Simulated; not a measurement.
**CuSi8C8 (cell charge +1, with a compensating background) (cell with a defect): density, localisation and related maps**

Input

```
crystal:
  lattice:
    - [-3.073514, -5.323482, 0.0]
    - [4.610271, -2.661741, 0.0]
    - [0.0, 0.0, 5.045248]
  atoms:
    - { symbol: Si, position: [0.5, 0.3333333, 0.4996024] }
    - { symbol: Si, position: [0.5, 0.6666667, 0.9996024] }
    - { symbol: C, position: [0.5, 0.3333333, 0.8753976] }
    - { symbol: C, position: [0.5, 0.6666667, 0.3753976] }
    - { symbol: Si, position: [0.25, 0.8333333, 0.4996024] }
    - { symbol: Si, position: [0.25, 0.1666667, 0.9996024] }
    - { symbol: C, position: [0.25, 0.8333333, 0.8753976] }
    - { symbol: C, position: [0.25, 0.1666667, 0.3753976] }
    - { symbol: Si, position: [0.0, 0.3333333, 0.4996024] }
    - { symbol: Si, position: [0.0, 0.6666667, 0.9996024] }
    - { symbol: C, position: [0.0, 0.3333333, 0.8753976] }
    - { symbol: C, position: [0.0, 0.6666667, 0.3753976] }
    - { symbol: Si, position: [0.75, 0.8333333, 0.4996024] }
    - { symbol: Si, position: [0.75, 0.1666667, 0.9996024] }
    - { symbol: C, position: [0.75, 0.8333333, 0.8753976] }
    - { symbol: C, position: [0.75, 0.1666667, 0.3753976] }
    - { symbol: Cu, position: [0.6281038, 0.417212, 0.1970115] }
total_charge: 1
basis:
  ecutwfc: 420.0
kpoints:
  mp_grid: { grid: [2, 3, 3] }
hamiltonian:
  xc: pbe
  pseudopotentials: { kind: paw, paw: { folder: soft_1 } }
scf:
  occupations: { method: gaussian, width: 0.05 }
  lower_state_search: "off"
relax:
  f_tol: 0.03
  max_steps: 60
  adjacent_minimum: "off"
output:
  write_density: true
  write_potential: true
  elf: true
  volumetric_format: npy
```

Command:

```sh
dft run input.yaml --threads 1 --pin off --max-ram 3072MiB --backend cpu --events-out ev --progress --plain --runs-dir out
```

The fields are those of the run's last geometry, not of the input's.

Computed without spin polarisation; PAW files of the earlier set (soft_1).

The calculation used DFT PBE, scalar-relativistic, plane waves, PAW.

In a PAW calculation such maps are meaningful between the atoms, not at the nuclei.

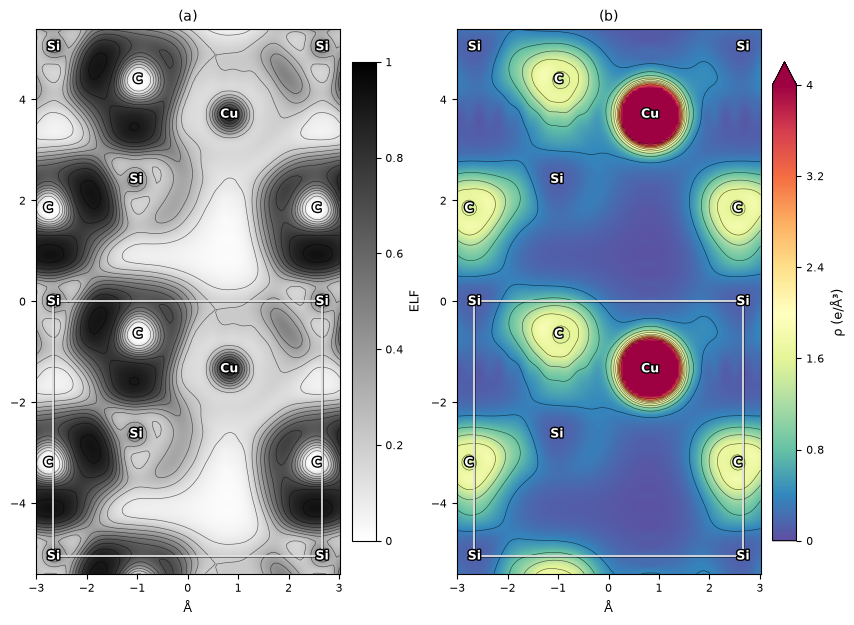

Figure 1. (a) electron localisation function; (b) valence electron density on the (100) plane of the calculation cell.

**Describe what can be read from this map.**

- Atoms in the plane: Si, C and Cu.
- Si–C (1.80 Å): the density is about 0.98 e/Å³ at the midpoint; the ELF peaks at about 0.90 between the atoms.
- Cu–C (1.94 Å): the density is about 0.71 e/Å³ at the midpoint; the ELF peaks at about 0.65 in the valence shell of C, 0.6 Å from its nucleus, and is about 0.25 at the midpoint.
- Si–C (1.84 Å): ρ is about 0.93 e/Å³ halfway; the ELF peaks at about 0.95 between the atoms.
- Si–C (1.98 Å): ρ is about 0.75 e/Å³ halfway; the ELF peaks at about 0.90 between the atoms.
- Between the atoms the lowest density in this plane is 0.03 e/Å³.
- The features right at Cu lie inside the PAW spheres, where the map follows smoothed inner orbitals and isn't to be read closely.

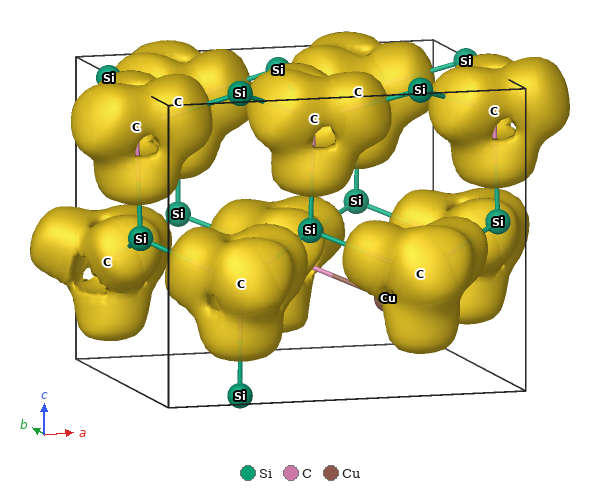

Figure 2. Isosurface of the electron localisation function at 0.7 (yellow), seen slightly off an axis. Only the valence region is drawn (cores and ρ < 0.01 e/Å³ removed). Sticks mark near contacts.

**Describe the localisation domains.**

The surface consists of eight regions on C in which the atom's valence shell and bonds are merged, counted in one cell of 17 atoms. Any copies at cell faces, edges or corners count once.

**Does the calculation make it a metal, or give it a gap?**

It is gapped, with a Kohn–Sham gap of 1.7 eV on the k-point mesh, an upper bound to the gap of this method.

The PBE relaxation behind this (17 atoms in its input) took 94 s on one thread of Arm Neoverse V2, with a peak memory of 0.42 GiB. The host was shared with other jobs. The program was a development build.
